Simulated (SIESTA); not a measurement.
**Energy of TaSe2 along an even scaling of the cell**

System: TaSe2 (R3m, 3 atoms in the cell).
Method: Kohn-Sham DFT of a periodic cell, LDA, PseudoDojo 0.4 standard, converted to PSML, no spin polarisation (SIESTA 5.4.2).

The 7 runs differ only in the geometry, by an even scaling of the cell at fixed fractional positions. The structure derives from a Materials Project entry.

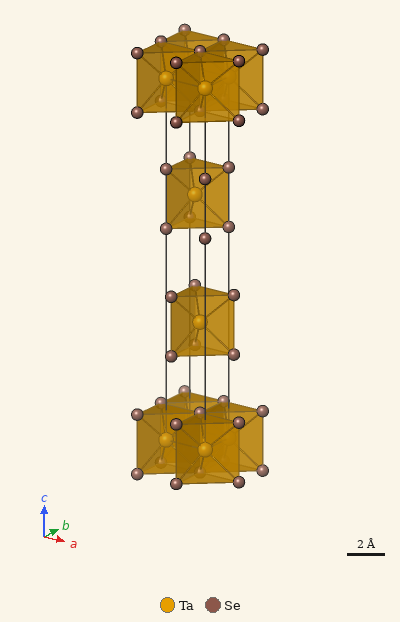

Figure 1. The structure of run 4 (polyhedral view of the cell 3 times as large as that of the calculation, set on its symmetry axes, seen slightly off an axis; polyhedra are completed across the faces of the cell). An atom can appear more than once, as a periodic image.

### Input of run 4
```
SystemName                      TaSe2
SystemLabel                     TaSe2
NumberOfSpecies                 2
NumberOfAtoms                   3
%block ChemicalSpeciesLabel
  1  73 Ta
  2  34 Se
%endblock ChemicalSpeciesLabel

LatticeConstant                 1.0 Ang
%block LatticeVectors
     1.7359040624     1.0022246777     6.7392678700
    -1.7359040624     1.0022246777     6.7392678700
     0.0000000000    -2.0044493554     6.7392678700
%endblock LatticeVectors
AtomicCoordinatesFormat         Fractional
%block AtomicCoordinatesAndAtomicSpecies
     0.9999379300     0.9999379300     0.9999379300  1  Ta
     0.5841710600     0.5841710600     0.5841710600  2  Se
     0.7488910100     0.7488910100     0.7488910100  2  Se
%endblock AtomicCoordinatesAndAtomicSpecies

%block kgrid.MonkhorstPack
    9   0   0  0.0
    0   9   0  0.0
    0   0   9  0.0
%endblock kgrid.MonkhorstPack
XC.Functional                   LDA
XC.Authors                      PW92
PAO.BasisSize                   DZP
PAO.EnergyShift                 0.003 Ry
Mesh.Cutoff                     800 Ry
OccupationFunction              FD
ElectronicTemperature           0.05 eV
MaxSCFIterations                120
SCF.MustConverge                false
SCF.Mixer.Method                Pulay
SCF.Mixer.Weight                0.25
SCF.Mixer.History               8
SCF.DM.Tolerance                5.0e-05
SCF.H.Tolerance                 1.0e-03 eV
WriteForces                     true
Charge.Mulliken                 end
%block PAO.Basis
  Ta 5
  n=5 0 2
    3.138 0.000
  n=6 0 2
    7.656 0.000
  n=5 1 2
    3.782 0.000
  n=6 1 1
    7.656
  n=5 2 2
    7.124 0.000
  Se 4
  n=4 0 2
    5.129 0.000
  n=4 1 2
    6.695 0.000
  n=3 2 2
    2.657 0.000
  n=4 2 1
    6.695
%endblock PAO.Basis
```

Command:
```bash
siesta < TaSe2.fdf > TaSe2.out 2>&1
```

Run 6 differs from it as follows:
```diff
-     1.7359040624     1.0022246777     6.7392678700
-    -1.7359040624     1.0022246777     6.7392678700
-     0.0000000000    -2.0044493554     6.7392678700
+     1.7587475250     1.0154133570     6.8279526174
+    -1.7587475250     1.0154133570     6.8279526174
+     0.0000000000    -2.0308267139     6.8279526174
```

### Results, with one run withheld

| run | volume per atom (Å³) | free energy per atom, from the lowest run given (meV) | pressure (GPa) |
| --- | --- | --- | --- |
| 1 | 22.043 | 8.55 | 4.13 |
| 2 | 22.512 | 0.49 | 1.43 |
| 3 | 22.981 | 0.00 | −1.04 |
| 4 | 23.449 | 6.30 | −3.22 |
| 5 | 23.918 | 18.65 | −5.18 |
| 6 | 24.387 | ? | ? |
| 7 | 24.856 | 59.20 | −8.52 |

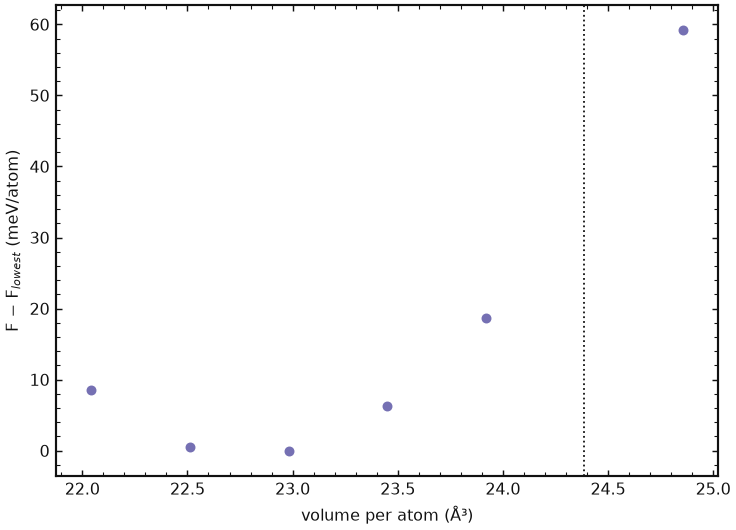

Figure 2. Free energy per atom of the runs given; the dotted line marks run 6.

Estimate the energy of run 6 from the others.

A cubic polynomial in V^(−2/3) (the Birch–Murnaghan form), fitted to the 6 runs given, misses them by at most 0.01 meV per atom. With x = V^(−2/3) − 0.12271 Å⁻², it reads F = 3.0395 − 4236.5 x + 1.2097e+06 x² + 1.6139e+06 x³ (meV per atom). At run 6 it gives 36.48 meV per atom, and the run itself gives 36.48. The slope of the fit gives a pressure −dF/dV of −6.96 GPa there, and the run prints −6.95 GPa. The fit has its minimum at 22.776 Å³ per atom, where V d²F/dV² gives 118 GPa. Cell shape and fractional positions are held, so this is the stiffness under even scaling; the relaxed bulk modulus wasn't computed and can be far lower in a crystal of layers, chains or molecules like this one.

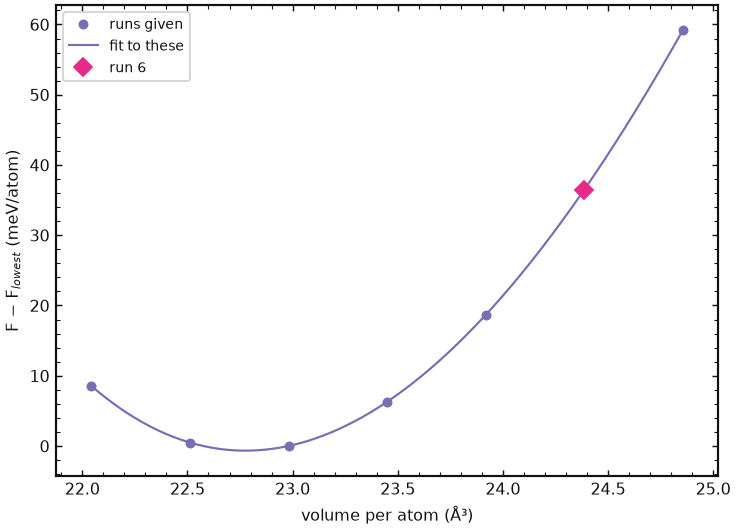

Figure 3. The fit and the withheld run.

### Some lines of the output (run 6)
```
[...]
outcell: Cell volume (Ang**3)        :     73.1624
stepf: Fermi-Dirac step function
siesta: Etot    =     -8361.831201
siesta: FreeEng =     -8361.850358
        iscf     Eharris(eV)        E_KS(eV)     FreeEng(eV)     dDmax    Ef(eV) dHmax(eV)
siesta: E_KS(eV) =            -8368.8145
siesta: E_KS - E_eggbox =     -8368.8145
siesta: Etot    =     -8368.814502
siesta: FreeEng =     -8368.836399
siesta:         Fermi =      -5.159825
siesta: Cell volume =         73.162430 Ang**3
    Orbital volume contribution        =           2.613030 eV
```

Notes: Points of doubt noted for this run: mulliken charges of long orbitals. Spin–orbit coupling is left out, which matters for Ta. With a small basis of atomic orbitals these values can differ much from converged plane-wave results.

Timing: 7 timed runs behind this (LDA single point; inputs of 3 atoms) needed 3.9 to 4.6 min of wall time each (median 4.3 min), on one thread of Intel Xeon Platinum 8488C (Sapphire Rapids). The hosts were shared with other jobs, which can slow a run.
